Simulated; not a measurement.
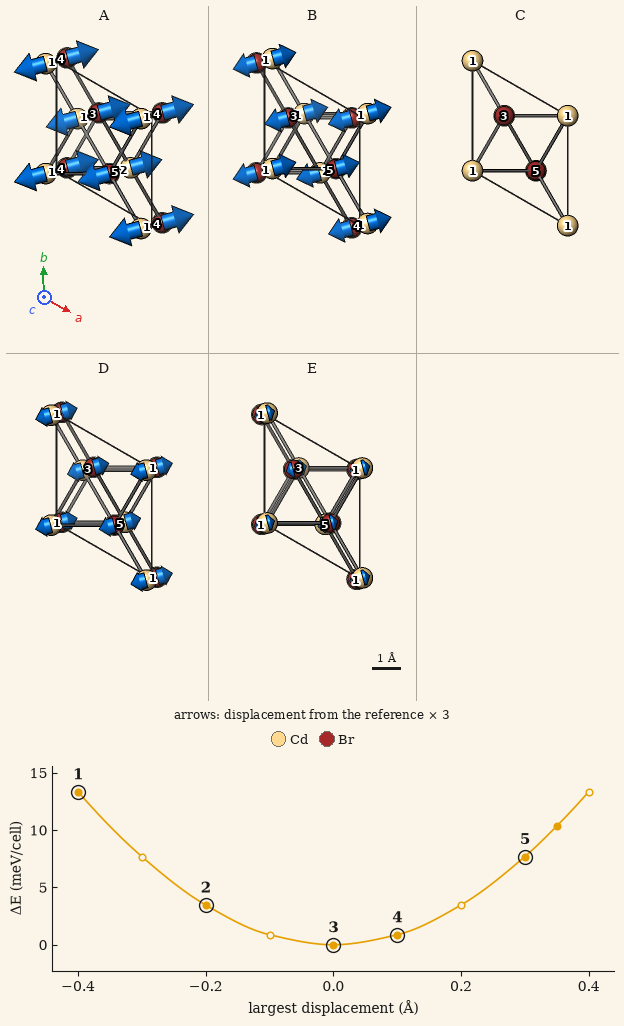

A crystal of CdBr2 (R-3m): a normal mode at the zone centre (one arbitrary combination within a set of 2 degenerate modes) is frozen in with the cell fixed, the amplitude being the largest displacement of an atom. The frames are shuffled; the numbered points of the plot belong to them. Hollow markers are points alike by symmetry, not computed again. The picture is a ball-and-stick view of the conventional cell (3 times the calculation's cell), seen along the c axis. Blue arrows: displacements from the reference. Lengths and directions refer to the drawn axes.

Level of theory: DFT PBEsol, scalar-relativistic, plane waves, PAW. Settings: plane-wave cutoff 420 eV; k-point mesh 6 × 6 × 6; occupations gaussian; smearing width 0.05 eV; no spin polarisation. Energies (free energies at the smearing named) are counted from the relaxed crystal.

> Which frame belongs to which numbered point?

Point 1 is frame A (the amplitude −0.40 Å, 13.3 meV/cell); 2 is frame D (the amplitude −0.20 Å, 3.5 meV/cell); 3 is frame C (the amplitude 0.00 Å, 0.0 meV/cell); 4 is frame E (the amplitude 0.10 Å, 0.9 meV/cell); 5 is frame B (the amplitude 0.30 Å, 7.7 meV/cell). The harmonic wavenumber of the mode is 9 cm⁻¹, a very soft mode. Of the computed points the lowest is at the amplitude 0.00 Å, 0.0 meV/cell. The end points stand at 13.3 meV/cell (−0.40 Å) and 13.3 meV/cell (0.40 Å). The well is symmetric.

Wall-clock times, where recorded: PBEsol single point (6 runs, 6 atoms), 6.5 to 37 s each; PBEsol phonon run, 1.7 min. They ran on 2 threads of Arm Neoverse V2. Launch command: `dft run input.yaml --threads 2 --pin off --max-ram 5120MiB --backend cpu --events-out ev --progress --plain --runs-dir out`. Each time covers all that its run computed. The hosts were shared with other jobs. The program was a development build.
